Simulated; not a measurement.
```
CELL_PARAMETERS angstrom
3.27206 0.00000 0.00000
-1.63603 2.83369 0.00000
0.00000 0.00000 24.89098
ATOMIC_POSITIONS crystal
Se 0.33333 0.66667 0.30131
Mo 0.00000 0.00000 0.36810
Se 0.33333 0.66667 0.43493
Se 0.00000 0.00000 0.56507
Mo 0.66667 0.33333 0.63186
Se 0.00000 0.00000 0.69869
```

Computed without spin polarisation.

The calculation used an electronic-structure code, DFT PBEsol, scalar-relativistic, plane waves, PAW.

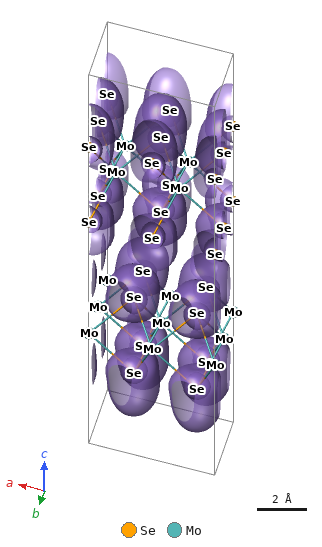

MoSe₂ (slab). Isosurface of the ELF at 0.65 (purple), seen at an oblique angle. Core shells and regions of very low density are left out. Sticks mark near contacts.

### What do the ELF domains correspond to?

The ELF exceeds this value in four regions wrapped around Se (the valence shell of each), counted in one cell of 6 atoms. Counts are for one cell; the picture repeats the cell along the surface.

Values along some short contacts:
Mo–Se (2.52 Å): the ELF is about 0.50 at the midpoint.

Timing: a run of the PBEsol single point behind this (6 atoms in its input) took 19 s (wall time) on one thread of Arm Neoverse V2, with a peak memory of 0.46 GiB. The host was shared with other jobs. The program was a development build.
